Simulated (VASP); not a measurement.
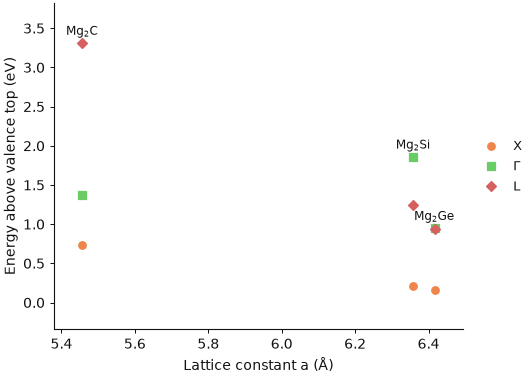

Lowest conduction level at each named k point, counted from the valence-band top at Γ, for three antifluorite-type crystals against the lattice constant, each in the cell that this method relaxed. All by VASP with PBE, without spin-orbit coupling, no moments; potentials: VASP PAW PBE potentials, release 64 (C, Mg) (Mg2C); VASP PAW PBE potentials, release 64 (Mg, Si) (Mg2Si); VASP PAW PBE potentials, release 64 (Mg, Ge_d) (Mg2Ge).

Q: How does the value at Γ change from C to Ge?

A: Mg2C 1.38, Mg2Si 1.86 and Mg2Ge 0.96 eV: it doesn't move in one direction down the group.

Q: With the valence top at Γ, which of these have their lowest conduction level there too?

A: Not one of them; Mg2C has it at X, Mg2Si has it at X and Mg2Ge has it at X.

| compound | a (Å) | k mesh | X (eV) | Γ (eV) | L (eV) |
| --- | --- | --- | --- | --- | --- |
| Mg2C | 5.456 | 8×8×8 | 0.73 | 1.38 | 3.32 |
| Mg2Si | 6.359 | 10×10×10 | 0.21 | 1.86 | 1.25 |
| Mg2Ge | 6.416 | 10×10×10 | 0.16 | 0.96 | 0.94 |

LDA, GGA and most meta-GGA functionals understate gaps. Mg2C: the cell was built by a generator and needn't be a form met in nature. Mg2Ge: spin-orbit coupling is left out, which matters for Ge. Mg2Ge: the cell was derived from a database entry in an earlier step, so it needn't be the measured one.

Run times: 3 timed runs behind this (PBE cell relaxation; inputs of 3 atoms) took 18 to 70 s of wall time each, on 1 to 2 MPI ranks of various AMD EPYC and Intel Xeon processors. Launch command of the longest: `mpirun -np 1 vasp_std > vasp.out`. The hosts were shared, so the times are rough.
